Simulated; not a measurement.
# Run report: WSe2, single-point calculation

- system: WSe2 (P-3m1, 12 atoms in the cell)
- method: DFT, PBE, plane waves, PAW, Ueff = 2 eV on W d, no spin polarisation

The structure derives from a Materials Project entry.

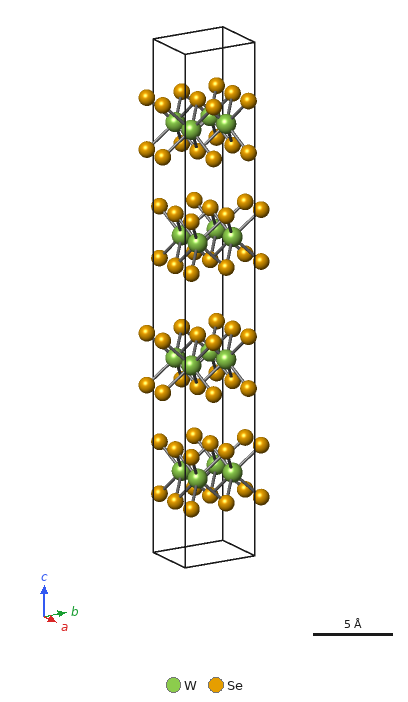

**Figure 1.** The structure as given in the input (ball-and-stick view of the 2 × 2 repeat of the cell, with the vacuum cut short, seen slightly off an axis; bonded neighbours outside the cell are drawn too). An atom can appear more than once, as a periodic image.

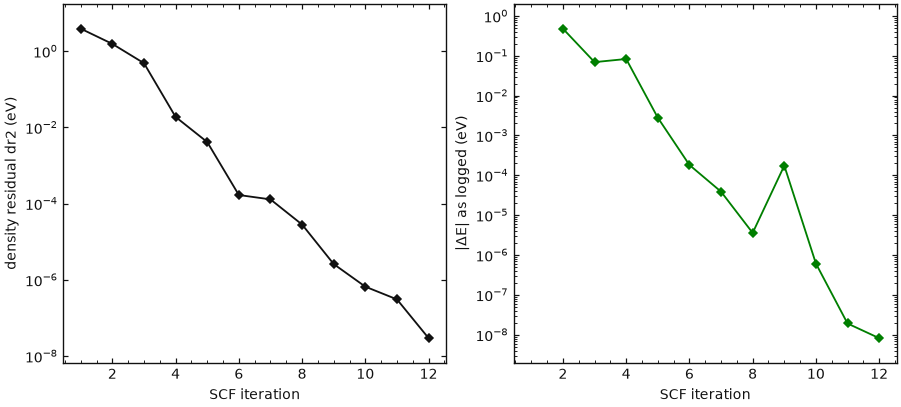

**Figure 2.** Convergence of the self-consistent field: density residual dr2 and size of the energy change against the SCF iteration. The residual falls at every step.

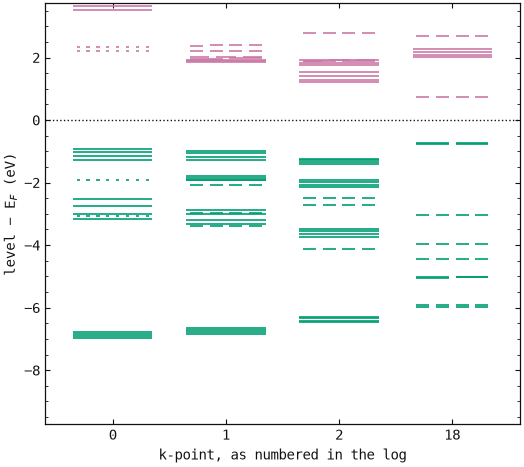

**Figure 3.** Kohn–Sham levels near the Fermi level (dotted) at the few k-points that the log prints; levels within 0.02 eV of each other stand side by side. Among these points the highest filled and lowest empty levels are 1.45 eV apart, which is the gap on the mesh.

These pictures come from the run below.

Input file
```yaml
crystal:
  lattice:
    - [3.3206779253, 0.0, 0.0]
    - [-1.6603389626, 2.8757914411, 0.0]
    - [0.0, 0.0, 38.77010103]
  atoms:
    - { symbol: W, position: [0.6666666667, 0.3333333333, 0.9017078257] }
    - { symbol: W, position: [0.6666666667, 0.3333333333, 0.2946354518] }
    - { symbol: W, position: [0.3333333333, 0.6666666667, 0.7053645482] }
    - { symbol: W, position: [0.3333333333, 0.6666666667, 0.0982921743] }
    - { symbol: Se, position: [0.3333333333, 0.6666666667, 0.9449957699] }
    - { symbol: Se, position: [0.3333333333, 0.6666666667, 0.3379185078] }
    - { symbol: Se, position: [0.6666666667, 0.3333333333, 0.7486531892] }
    - { symbol: Se, position: [0.6666666667, 0.3333333333, 0.1415801794] }
    - { symbol: Se, position: [0.3333333333, 0.6666666667, 0.8584198206] }
    - { symbol: Se, position: [0.3333333333, 0.6666666667, 0.2513468108] }
    - { symbol: Se, position: [0.6666666667, 0.3333333333, 0.6620814922] }
    - { symbol: Se, position: [0.6666666667, 0.3333333333, 0.0550042301] }
basis:
  ecutwfc: 420
kpoints:
  mp_grid: { grid: [12, 12, 1] }
hamiltonian:
  xc: pbe
  hubbard: { sites: [{ species: W, l: d, u_eff: 2.0 }], double_counting: fll }
scf:
  occupations: { method: gaussian, width: 0.02 }
output:
  forces: true
  eigenvalues: true
  stress: true
```

Launched with:
```bash
dft run input.yaml --threads 4 --pin off --max-ram 10240MiB --backend cpu --events-out ev --progress --plain --runs-dir out
```

Log
```
W: projections on atomic orbitals take those of the free atom [Kr 4d10 4f14] 5s2 5p6 5d4 6s2, of charge +0.00 (hamiltonian.pseudopotentials.projection_atoms); the dataset's partial waves leave at most 6.5e-5 of an orbital's norm unspanned inside its sphere
Se: projections on atomic orbitals take those of the free atom [Ar] 3d10 4s2 4p4, of charge +0.00 (hamiltonian.pseudopotentials.projection_atoms); the dataset's partial waves leave at most 2.3e-6 of an orbital's norm unspanned inside its sphere
Engine: dft, aarch64-unknown-linux-gnu
Pseudopotentials: kind: paw
Pseudopotential: W, paw, valence charge 14, recommended cutoff 420 eV (normal), W.paw
Pseudopotential: Se, paw, valence charge 16, recommended cutoff 420 eV (normal), Se.paw
Functional definition: PBE
  parameter kappa = 0.804
  parameter beta = 0.06672455060314922
  exchange = pbe_x(kappa = kappa, mu = beta*pi^2/3)
  correlation = pbe_c(beta = beta)
Crystal: 12 atoms, lattice volume = 370.238 Å³
Basis set: ecut = 420 eV, 7341 PW (Γ), exchange–correlation on 48×48×540 points (8 copies of the dense FFT grid, shifted against one another)
Bands: 111, of which v1, the nominal top of the filled ones, is band 92 counted from 1 (91 counted from 0)
Symmetry: 12 space group operations
Space group: P-3m1 (ITA 164), of the structure as read, at distance tolerance 7.2e-5 Å
k-points: 19 of 144
Non-local potential: W, projectors of the file, l = 0: 3, l = 1: 2, l = 2: 2, l = 3: 1
Non-local potential: Se, projectors of the file, l = 0: 2, l = 1: 2, l = 2: 3, l = 3: 1
PAW form: soft (Blöchl's): semilocal exchange-correlation on the pseudo side does not see the compensation charge
PAW one-centre angular grid: W, 590 points (default); XC on 64 Gauss nodes
PAW one-centre angular grid: Se, 590 points (default); XC on 64 Gauss nodes
Initial density: superposition of atomic densities (neutral atoms: chi_scale 0, normalization atom)
Initial wavefunctions: pseudopotential atomic-orbital guess
Functional: x = pbe(κ = 0.804, μ = 0.2195149727645171), c = pbe(β = 0.06672455060314922)
iter 1 solved again at ethr=2.08e-3 eV; its pass at ethr=3.10e-3 eV (dr2=3.83e0 eV) is discarded
SCF iter   1: F=—  HF=-85289.334064 eV  |F-HF|=—  |Δ(HF+E_count)|=         —  Δρ=2.92e-2  dr2=3.89e0  ethr=2.08e-3  ⟨swp⟩=1.6  Hψ=10259  notcnv=0
preconditioner: auto → Resta (q_TF=auto, 2.428 Å⁻¹)  ε∞=4.4  [insulator: Δε(μ)=1.470 eV  Ē_g=8.865 eV  σ=0.020 eV  W_gap=1.00  n_scr=106 (ndim 8)  ℏωp=16.4 eV  f_vac=0.339  D(μ)=0.00/eV (n_scr^D=0)  ε∞_Penn≈4.4  vacuum switching on, ρ_ref=5.7e-3 e/Å³]
SCF iter   2: F=—  HF=-85288.853757 eV  |F-HF|=—  |Δ(HF+E_count)|=   4.80e-1  Δρ=1.47e-2  dr2=1.55e0  ethr=2.08e-3  ⟨swp⟩=2.4  Hψ=2978  notcnv=0
SCF iter   3: F=—  HF=-85288.784392 eV  |F-HF|=—  |Δ(HF+E_count)|=   6.94e-2  Δρ=8.41e-3  dr2=4.83e-1  ethr=8.40e-4  ⟨swp⟩=2.7  Hψ=3050  notcnv=0  defer=197
SCF iter   4: F=—  HF=-85288.701150 eV  |F-HF|=—  |Δ(HF+E_count)|=   8.32e-2  Δρ=1.70e-3  dr2=1.88e-2  ethr=2.63e-4  ⟨swp⟩=2.5  Hψ=2794  notcnv=0  defer=241
SCF iter   5: F=—  HF=-85288.703949 eV  |F-HF|=—  |Δ(HF+E_count)|=   2.80e-3  Δρ=7.07e-4  dr2=4.12e-3  ethr=1.02e-5  ⟨swp⟩=2.7  Hψ=3713  notcnv=0  defer=241
SCF iter   6: F=—  HF=-85288.704131 eV  |F-HF|=—  |Δ(HF+E_count)|=   1.82e-4  Δρ=1.69e-4  dr2=1.68e-4  ethr=2.24e-6  ⟨swp⟩=2.0  Hψ=3621  notcnv=0  defer=241
SCF iter   7: F=—  HF=-85288.704092 eV  |F-HF|=—  |Δ(HF+E_count)|=   3.89e-5  Δρ=1.05e-4  dr2=1.29e-4  ethr=9.14e-8  ⟨swp⟩=2.1  Hψ=3542  notcnv=0  defer=241
SCF iter   8: F=—  HF=-85288.704096 eV  |F-HF|=—  |Δ(HF+E_count)|=   3.59e-6  Δρ=3.76e-5  dr2=2.82e-5  ethr=7.02e-8  ⟨swp⟩=2.0  Hψ=2398  notcnv=0  defer=241
SCF iter   9: F=—  HF=-85288.703921 eV  |F-HF|=—  |Δ(HF+E_count)|=   1.75e-4  Δρ=1.64e-5  dr2=2.59e-6  ethr=1.53e-8  ⟨swp⟩=2.0  Hψ=2438  notcnv=0  defer=241
SCF iter  10: F=—  HF=-85288.703922 eV  |F-HF|=—  |Δ(HF+E_count)|=   6.11e-7  Δρ=6.72e-6  dr2=6.61e-7  ethr=1.41e-9  ⟨swp⟩=2.1  Hψ=2548  notcnv=0  defer=241
SCF iter  11: F=—  HF=-85288.703922 eV  |F-HF|=—  |Δ(HF+E_count)|=   1.91e-8  Δρ=4.43e-6  dr2=3.07e-7  ethr=3.59e-10  ⟨swp⟩=2.0  Hψ=2430  notcnv=0  defer=241
SCF iter  12: F=-85288.703922 eV  HF=-85288.703922 eV  |F-HF|=2.02e-8  |Δ(HF+E_count)|=   8.19e-9  Δρ=1.46e-6  dr2=2.95e-8  ethr=5.43e-11  ⟨swp⟩=11.2  Hψ=10408  notcnv=0
SCF 1 converged in 12 iterations: F = -85288.703922 eV  dr2 = 2.95e-8
  greatest PAW one-centre occupation: 1.000 electrons in one spin orbital (limit 2), on the Se atom at site 10 (counted from 0), in its partial waves of l = 2
SCF converged after 12 iterations
Free energy (F): -85288.703922 eV
Harris-Foulkes:  -85288.703922 eV  (|F-HF|=2.02e-8)
Internal energy: -85288.703922 eV  (E = F + TS)
E sigma→0 (E₀):  -85288.703922 eV
Fermi energy:    7.281260 eV
--- Per-component energies (eV) ---
  E_band       = -4480.220081
  E_kinetic    = 2750.455952
  E_local      = -137928.658695  (includes V_loc(G=0)·N_el)
  E_nonlocal   = -4759.600716
  E_hartree    = 67976.051713
  E_xc         = -1902.546716
  E_vxc        = -1742.219241  (∫ρ·V_xc dr)
  E_hubbard    = 9.942193  (on-site DFT+U / exact-exchange correction)
  E_vhub       = -0.142274  (the Hubbard potential's part of the band-sum identity)
  E_paw        = -49542.264154  (= ΣΔE_a)
  E_vpaw       = 1247.869191  (= ΣTr[D̂ρ^β])
  E_aug_tail   = -0.004976  (compensation charges beyond the density's cutoff)
  E_ewald      = 38107.921476
  E_smearing   = -0.000000  (= −TS)
  E_closure    = -0.000000  (closes the sum)
  Σ components = -85288.703922   (vs F -85288.703922, Δ=0.00e0)
--- Forces (eV/Å), atoms counted from 1 ---
  atom   1  W      0.00000000     0.00000000     0.00002182
  atom   2  W      0.00000000     0.00000000    -0.00003681
  atom   3  W      0.00000000    -0.00000000     0.00003681
  atom   4  W     -0.00000000    -0.00000000    -0.00002182
  atom   5  Se     0.00000000    -0.00000000     0.00072058
  atom   6  Se     0.00000000    -0.00000000     0.00073322
  atom   7  Se     0.00000000     0.00000000     0.00061188
  atom   8  Se     0.00000000     0.00000000     0.00064312
  atom   9  Se    -0.00000000    -0.00000000    -0.00064312
  atom  10  Se     0.00000000    -0.00000000    -0.00061188
  atom  11  Se     0.00000000     0.00000000    -0.00073322
  atom  12  Se    -0.00000000     0.00000000    -0.00072058
  max |Σ_I F_I| component: 2.54e-17 eV/Å
--- Stress (GPa, compression-positive) ---
        0.053782      -0.000000       0.000000
       -0.000000       0.053782      -0.000000
        0.000000      -0.000000       0.004324
  P = ⅓ Tr σ = 0.0373 GPa (0.373 kbar)
--- Band table (eV; the first three rows and the last of 19) ---
  k-point 0: bands = ["-67.4492", "-67.4492", "-67.4488", "-67.4488", "-40.9532", "-40.9532", "-40.9532", "-40.9532", "-40.9526", "-40.9526", "-40.9526", "-40.9526", "-40.9526", "-40.9526", "-40.9526", "-40.9526", "-40.9517", "-40.9517", "-40.9517", "-40.9517", "-40.9202", "-40.9202", "-40.9202", "-40.9202", "-40.9195", "-40.9195", "-40.9195", "-40.9195", "-40.9191", "-40.9191", "-40.9191", "-40.9191", "-40.9180", "-40.9180", "-40.9180", "-40.9180", "-40.9068", "-40.9068", "-40.9060", "-40.9060", "-40.9047", "-40.9047", "-40.9036", "-40.9036", "-31.7029", "-31.7029", "-31.7024", "-31.7024", "-31.6077", "-31.6077", "-31.6077", "-31.6077", "-31.6073", "-31.6073", "-31.6073", "-31.6073", "-8.1324", "-8.1260", "-8.1181", "-8.1121", "-6.9104", "-6.8986", "-6.8843", "-6.8735", "0.3164", "0.3711", "0.4411", "0.4972", "4.1079", "4.2051", "4.2051", "4.2056", "4.2056", "4.2060", "4.2060", "4.2062", "4.2062", "4.2852", "4.5262", "4.7426", "5.3746", "5.3746", "5.3757", "5.3757", "5.3770", "5.3770", "5.3780", "5.3780", "5.9989", "6.1291", "6.2691", "6.3647", "9.4895", "9.4895", "9.4910", "9.4910", "9.4928", "9.4928", "9.4938", "9.4938", "9.6078", "9.6078", "9.6133", "9.6133", "9.6196", "9.6196", "9.6240", "9.6240", "10.7964", "10.9130", "11.0613"]
  k-point 1: bands = ["-67.4486", "-67.4486", "-67.4482", "-67.4482", "-40.9531", "-40.9531", "-40.9529", "-40.9529", "-40.9527", "-40.9527", "-40.9526", "-40.9526", "-40.9524", "-40.9524", "-40.9523", "-40.9523", "-40.9517", "-40.9517", "-40.9514", "-40.9514", "-40.9203", "-40.9203", "-40.9203", "-40.9203", "-40.9196", "-40.9196", "-40.9196", "-40.9196", "-40.9193", "-40.9193", "-40.9191", "-40.9191", "-40.9181", "-40.9181", "-40.9180", "-40.9180", "-40.9067", "-40.9067", "-40.9059", "-40.9059", "-40.9046", "-40.9046", "-40.9034", "-40.9034", "-31.7000", "-31.7000", "-31.6995", "-31.6995", "-31.6220", "-31.6220", "-31.6216", "-31.6216", "-31.6110", "-31.6110", "-31.6107", "-31.6106", "-8.0320", "-8.0256", "-8.0177", "-8.0117", "-6.8582", "-6.8468", "-6.8329", "-6.8224", "0.4478", "0.5024", "0.5725", "0.6287", "3.8970", "3.8977", "3.8984", "3.8989", "3.9485", "4.0930", "4.2748", "4.3032", "4.3038", "4.3044", "4.3048", "4.4185", "5.2016", "5.2029", "5.2045", "5.2056", "5.3483", "5.3717", "5.4182", "5.4809", "5.9900", "6.1038", "6.2202", "6.2967", "9.1265", "9.1641", "9.2103", "9.2483", "9.2551", "9.2982", "9.2988", "9.3002", "9.4747", "9.4810", "9.4888", "9.4945", "9.6652", "9.6685", "9.6721", "9.6745", "11.1446", "11.3200", "11.5287"]
  k-point 2: bands = ["-67.4469", "-67.4469", "-67.4465", "-67.4465", "-40.9530", "-40.9530", "-40.9528", "-40.9528", "-40.9525", "-40.9525", "-40.9521", "-40.9521", "-40.9518", "-40.9518", "-40.9517", "-40.9517", "-40.9516", "-40.9516", "-40.9507", "-40.9507", "-40.9204", "-40.9204", "-40.9204", "-40.9204", "-40.9198", "-40.9198", "-40.9197", "-40.9197", "-40.9197", "-40.9197", "-40.9192", "-40.9192", "-40.9185", "-40.9185", "-40.9181", "-40.9181", "-40.9063", "-40.9063", "-40.9055", "-40.9055", "-40.9042", "-40.9042", "-40.9031", "-40.9031", "-31.6920", "-31.6920", "-31.6916", "-31.6916", "-31.6608", "-31.6608", "-31.6604", "-31.6604", "-31.6201", "-31.6201", "-31.6197", "-31.6197", "-7.7443", "-7.7380", "-7.7302", "-7.7244", "-6.7096", "-6.6992", "-6.6865", "-6.6770", "0.8140", "0.8679", "0.9373", "0.9933", "3.1535", "3.1551", "3.1570", "3.1585", "3.5375", "3.6268", "3.7304", "3.8056", "4.5746", "4.5757", "4.5769", "4.5777", "4.7968", "4.7985", "4.8005", "4.8019", "5.1402", "5.1963", "5.2846", "5.3757", "5.8748", "5.9366", "5.9966", "6.0340", "8.4883", "8.5745", "8.6924", "8.8071", "9.0356", "9.0981", "9.1615", "9.1749", "9.1825", "9.1918", "9.1987", "9.2037", "10.0595", "10.0661", "10.0739", "10.0795", "11.5894", "11.8296", "12.2395"]
  k-point 18: bands = ["-67.4391", "-67.4391", "-67.4387", "-67.4387", "-40.9515", "-40.9515", "-40.9509", "-40.9509", "-40.9505", "-40.9505", "-40.9504", "-40.9504", "-40.9502", "-40.9502", "-40.9500", "-40.9500", "-40.9495", "-40.9495", "-40.9492", "-40.9492", "-40.9219", "-40.9219", "-40.9212", "-40.9212", "-40.9211", "-40.9211", "-40.9204", "-40.9204", "-40.9202", "-40.9202", "-40.9201", "-40.9201", "-40.9191", "-40.9191", "-40.9190", "-40.9190", "-40.9048", "-40.9048", "-40.9040", "-40.9040", "-40.9025", "-40.9025", "-40.9014", "-40.9014", "-31.7653", "-31.7653", "-31.7649", "-31.7649", "-31.7415", "-31.7415", "-31.7411", "-31.7411", "-31.6540", "-31.6540", "-31.6536", "-31.6536", "-5.9375", "-5.9375", "-5.9368", "-5.9368", "-5.7949", "-5.7949", "-5.7941", "-5.7941", "1.2982", "1.3042", "1.3116", "1.3174", "1.3559", "1.3559", "1.3567", "1.3567", "2.2440", "2.2532", "2.2645", "2.2730", "2.8283", "2.8283", "2.8335", "2.8335", "3.3131", "3.3131", "3.3192", "3.3192", "4.2553", "4.2553", "4.2587", "4.2587", "6.5191", "6.5301", "6.5438", "6.5544", "8.0084", "8.0084", "8.0088", "8.0088", "9.2982", "9.3731", "9.4695", "9.5480", "9.9716", "9.9716", "9.9821", "9.9821", "11.3969", "11.3969", "11.4327", "11.4327", "12.3378", "12.3378", "12.3875"]
Occupation matrices written to [file]
```

Key numbers

```json
{"quantity": "outcome", "value": "converged"}
{"quantity": "space group (tolerance 0.01 Å)", "value": "P-3m1 (164)"}
{"quantity": "electrons treated", "value": "184"}
{"quantity": "free energy", "value": "−85288.7039 eV"}
{"quantity": "Fermi energy", "value": "7.281 eV"}
{"quantity": "gap on the k-point mesh", "value": "1.45 eV"}
{"quantity": "pressure", "value": "0.04 GPa"}
{"quantity": "largest force (length of the vector)", "value": "0.001 eV/Å"}
{"quantity": "hardware", "value": "4 threads of Arm Neoverse N1, 24 GiB of memory available, shared host"}
{"quantity": "wall time", "value": "31 s (CPU time 2 min)"}
{"quantity": "peak memory", "value": "1.7 GiB"}
```

Notes

Settings noted for this run: hamiltonian.hubbard set to {"sites": [{"species": "W", "l": "d", "u_eff": 2.0}], "double_counting": "fll"}. Spin–orbit coupling is left out, which matters for W.
